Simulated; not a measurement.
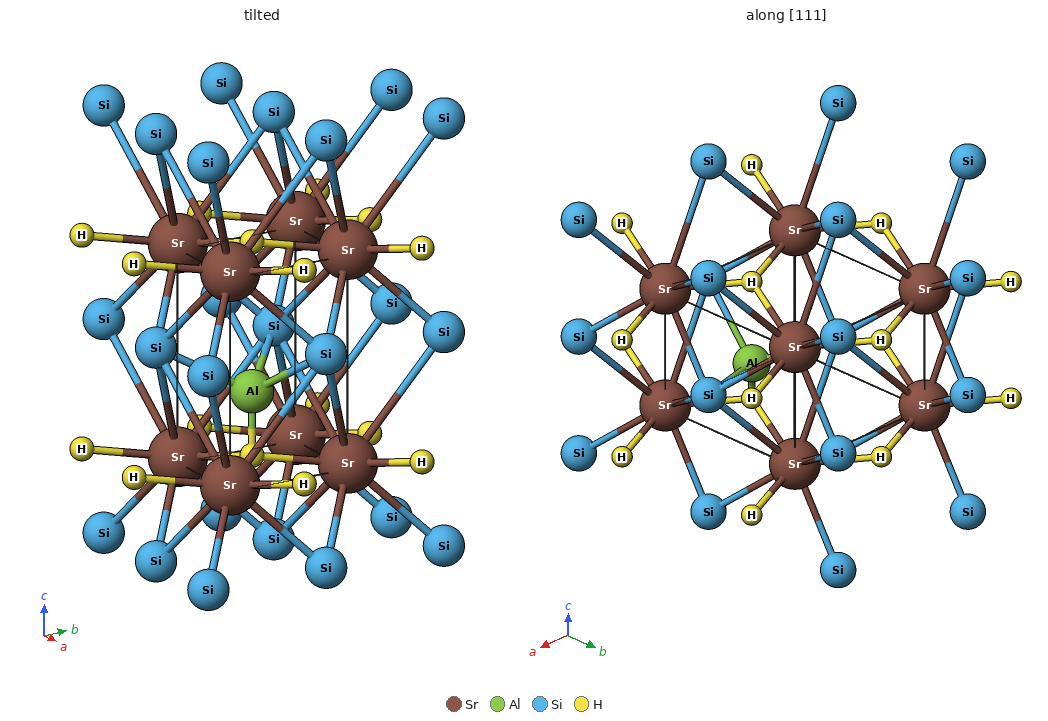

This ball-and-stick model is shown slightly off an axis and along [111]. The wireframe shows the conventional unit cell. Some atoms of the next cells are drawn as well. Cell: a = 4.190 Å, b = 4.190 Å, c = 5.217 Å, α = 90.00°, β = 90.00°, γ = 120.00°.

What is this?

- The structure is one of SrAlSiH.
- The symmetry is that of P3m1 (No. 156), on a primitive hexagonal lattice.
- It has 4 atoms to the cell (1 Sr, 1 Al, 1 Si, 1 H).
- Al is linked to three Si and one H in a distorted tetrahedral arrangement (about 2.7 Å to Si, 1.6 Å to H). Each Si has six Sr and three Al (about 3.2 to 3.9 Å to Sr, 2.7 Å to Al). H is linked to three Sr and one Al in a distorted tetrahedral arrangement (about 2.4 Å to Sr, 1.6 Å to Al).
- With all bonds counted the structure is a three-dimensional framework. Leaving out the bonds to Sr, what remains is AlSiH layers parallel to (001).

It goes back to a structure listed in the Materials Project. The cell was then strained or its atoms displaced on purpose. A calculation with the program used it as input.

At this level of theory the cell isn't at rest (force components up to 4.4 eV/Å), so its distances can differ from those at equilibrium, the more so the softer the solid.

The PBE single point behind this (4 atoms in its input) took 8.4 s on one thread (processor not recorded). The program was a development build.
